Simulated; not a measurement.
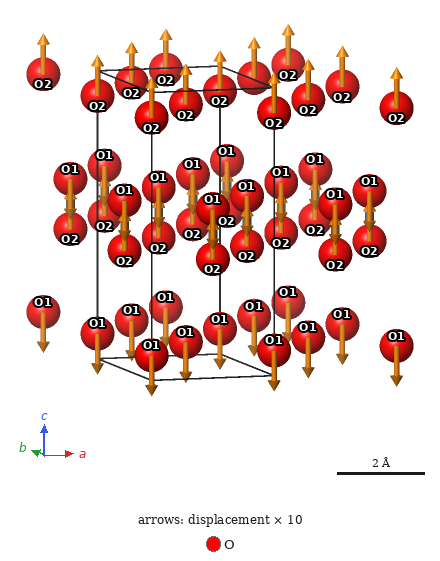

A relaxation of solid O (set up in Fmmm) (coarse preliminary run). The starting structure is drawn; orange arrows show the displacements (the part carried along by the change of the cell is left out), magnified 10 times.

A ball-and-stick model of the conventional cell (4 times the calculation's cell), repeated 2 × 2 × 1 with one cell outlined, seen slightly off an axis. Lengths and directions refer to the drawn axes.

Theory: DFT PBE+D3(BJ), scalar-relativistic, plane waves, PAW.

Input file:
```yaml
crystal:
  lattice:
    - [0.0, 2.10755, 3.34485]
    - [1.47835, 0.0, 3.34485]
    - [1.47835, 2.10755, 0.0]
  atoms:
    - { symbol: O, position: [0.0871, 0.0871, 0.9129] }
    - { symbol: O, position: [0.9129, 0.9129, 0.0871] }
basis:
  ecutwfc: 420
kpoints:
  mp_grid: { grid: [8, 8, 8] }
hamiltonian:
  xc: pbe
  dispersion: d3bj
scf:
  occupations: { method: gaussian, width: 0.1 }
output:
  forces: true
  stress: true
  eigenvalues: true
relax:
  adjacent_minimum: "off"
  f_tol: 0.05
  max_steps: 80
  cell: { stress_tol: 0.5 }
```

Launched with:
```bash
dft run input.yaml --threads 2 --pin off --max-ram 5120MiB --backend cpu --events-out ev --progress --plain --runs-dir out
```

Question: What did the optimiser do to the structure, and how much energy did it gain?

Answer: The largest moves relative to the cell, 0.096 Å, are those of O1 and O2. O1 goes along −c. The drawn cell changes as follows: a 2.957 → 3.290 Å (+11.3 %), b 4.215 → 3.504 Å (−16.9 %), c 6.690 → 8.059 Å (+20.5 %); the volume changes by +11.4 %. Among the contacts that change: O1–O2 1.165 → 1.213 Å. The space group stays Fmmm (No. 69). Over 12 accepted moves (17 points after the start) the energy falls by 128 meV per atom. Largest force component: 3.8 eV/Å at the start, 0.028 eV/Å at the end. The pressure goes from 11.67 to 0.08 GPa. The line search rejected the trial step at point 13 of the run, counted from 0. The SCF was repeated 4 times at an unchanged geometry on a basis and grid sized afresh for the cell, which shifted the energy by 11.6 meV per atom at most.

Run time: a run of the PBE+D3(BJ) cell relaxation behind this (2 atoms in its input) took 7.5 s of wall time on 2 threads of Intel Xeon 6975P-C (Granite Rapids). The host was shared, and the program was a development build.
